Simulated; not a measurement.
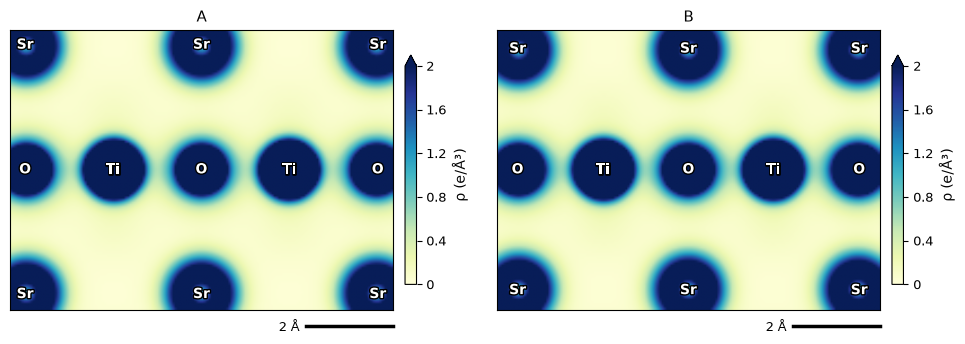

SrTiO$_{3}$. The valence charge density (pseudo) of two cells that differ in size, on the (110) plane of each (indices in the axes of the calculation cell), at one length scale and on one colour scale; one has 12.2 and the other 13.4 Å³ an atom.

Theory: DFT PBE, scalar-relativistic, plane waves, PAW.

Q: Which is the denser cell? Describe the effect of the change.

A: Panel B is the smaller cell, by 9 % in volume. From the larger cell to the smaller, the shortest Sr–O contact goes from 2.87 to 2.78 Å, and the density at its midpoint from 0.11 to 0.14 e/Å³; Ti–O goes from 2.03 to 1.97 Å, and the density at its midpoint from 0.59 to 0.68 e/Å³; the pressure goes from −13 to 0.0 GPa; the Kohn–Sham gap goes from 1.7 eV to 1.8 eV.

Time and hardware: of two timed runs behind this (PBE single point; inputs of 5 atoms), the shorter needed 1.3 s of wall time and the longer 19 s, on 2 threads of Intel Xeon Platinum 8581C (Emerald Rapids). The hosts were shared, and the program was a development build.
